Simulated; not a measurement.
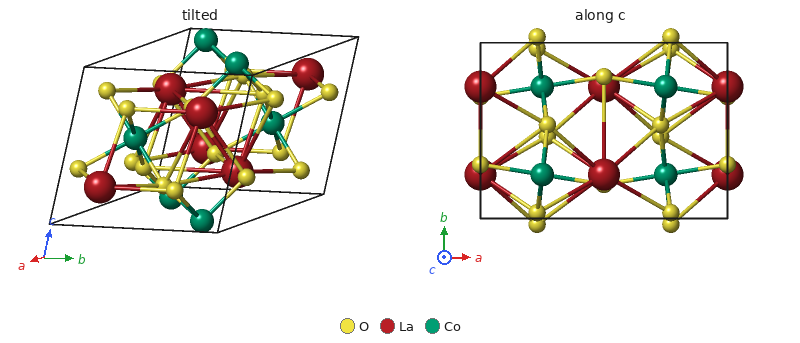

This ball-and-stick model is shown slightly off an axis and along the c axis. The wireframe shows the conventional unit cell. Cell: a = 9.19 Å, b = 5.40 Å, c = 5.33 Å, α = 90.00°, β = 124.38°, γ = 90.00°.

Note that this is a structure as deposited in the Crystallography Open Database, scaled to 98.2 % of the listed volume, and that it hasn't been relaxed. The program was used for an electronic-structure calculation on it.

> What can be read from this drawing?

Formula: LaCoO3. The symmetry is that of C2/c (No. 15), on a base-centred monoclinic lattice. In the cell are 4 La, 4 Co, 12 O, which makes 4 formula units. Counting atoms within bonding range gives coordination numbers of La 12, Co 6 and O 6.

Run with DFT, PAW plane waves, PBE and these settings: plane waves up to 420 eV, k-points about 0.36 Å⁻¹ apart, Fermi-Dirac smearing of 0.1 eV, collinear spins.

> Which atoms carry magnetic moments in this run, and how do they order?

The state reached is ferromagnetic. Sizes: Co 0.9 μB; net moment 4.4 μB in the run's cell of 20 atoms.

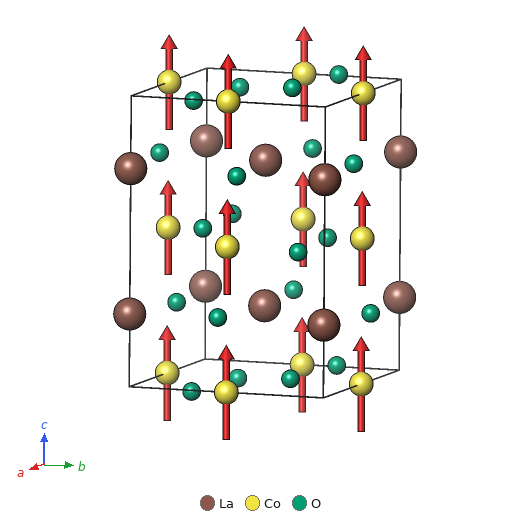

Site moments above 0.25 μB as arrows, small induced ones on non-metal atoms left out (red along the largest or up, blue against, purple across). The run's cell of 20 atoms is drawn in a reduced setting, so axes and origin can differ from the first picture.

> How large a gap does the method give, if there is one?

No gap: in this calculation bands cross the Fermi level.

> List the Bader charges.

La +2.07 e; Co +1.38 e; O -1.15 e.

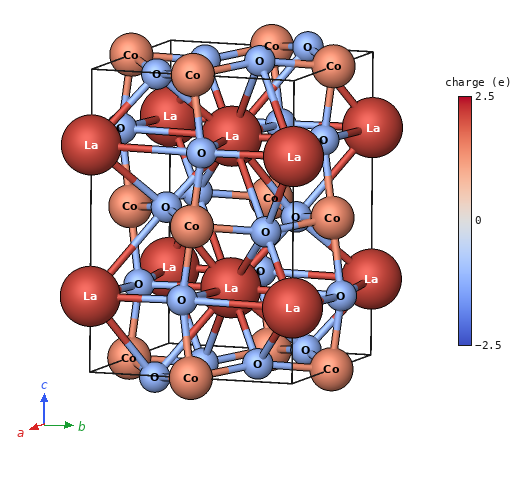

The atoms coloured by those charges. The run's cell of 20 atoms is drawn in a reduced setting, so axes and origin can differ from the first picture.

> Do the forces and the stress vanish for this geometry?

No. The largest force is 0.60 eV/Å, on O. The pressure is 8.5 GPa, so the cell would expand.

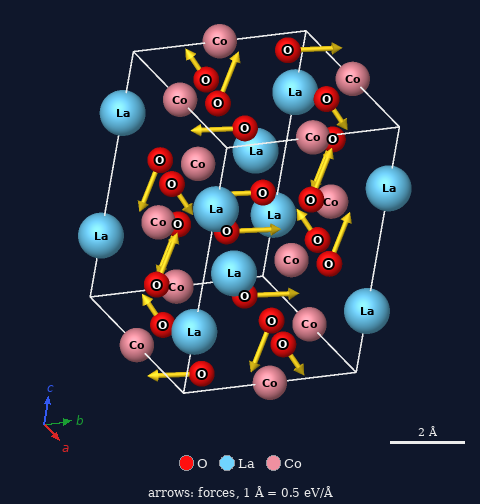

The forces as arrows. The run's cell of 20 atoms is drawn in a reduced setting, so axes and origin can differ from the first picture.

The run behind this (20 atoms in its input) took 57 s (wall time) on 4 threads (processor not recorded). The program was a development build.
